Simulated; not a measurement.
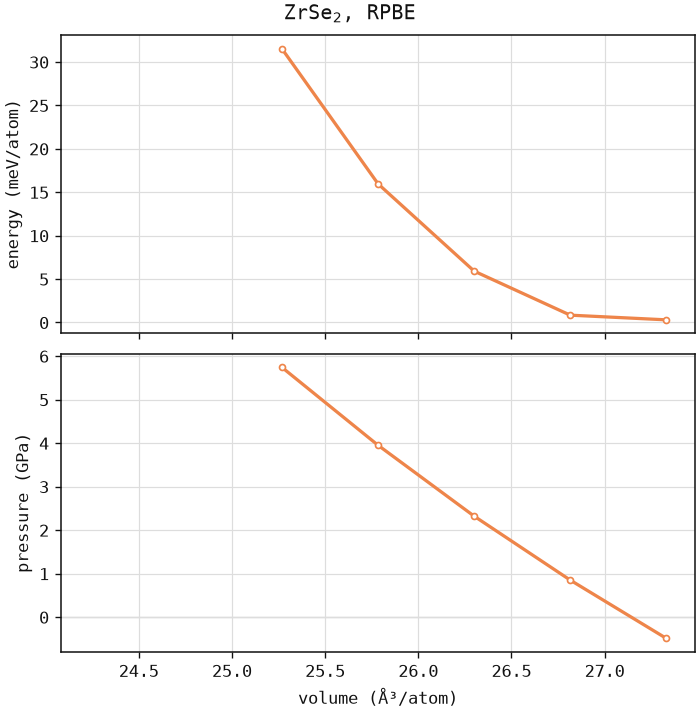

Plotted: energy and pressure against volume for ZrSe₂, space group P-3m1 (No. 164).

The given structure:
```
CELL_PARAMETERS angstrom
3.79800 0.00000 0.00000
-1.89900 3.28916 0.00000
0.00000 0.00000 6.19200
ATOMIC_POSITIONS crystal
Zr 0.00000 0.00000 0.00000
Se 0.66667 0.33333 0.75000
Se 0.33333 0.66667 0.25000
```

Method: plane-wave DFT, no spin polarisation; energies at scaled volumes of the given cell, shape and fractions fixed, counted from the fit's minimum, third-order Birch-Murnaghan fit. Level: RPBE.

```json
{"setting": "k mesh", "value": "8×8×5"}
{"setting": "occupations", "value": "Fermi–Dirac"}
{"setting": "smearing width", "value": "0.05 eV"}
{"setting": "potentials", "value": "built-in PAW"}
{"setting": "wave cutoff", "value": "420 eV"}
{"setting": "density cutoff", "value": "1680 eV"}
```

The points at volume 24.24 Å³/atom and 24.75 Å³/atom are left out of the plot. What values does the calculation give there?

```
volume (Å³/atom)  energy (meV/atom)  pressure (GPa)
           24.24              81.41            9.90
           24.75              53.12            7.72
```

Caveats: the functional was run on potentials made for another functional; the atomic fractions, and in a volume scan the shape, are frozen while scaling, which makes layered, chain and framework solids too stiff.

Run time: the RPBE equation of state behind this (3 atoms in its input) needed 14 s (wall time) on 2 threads of AMD EPYC 7B13 (Zen 3). The host was shared with other jobs. The program was a development build.
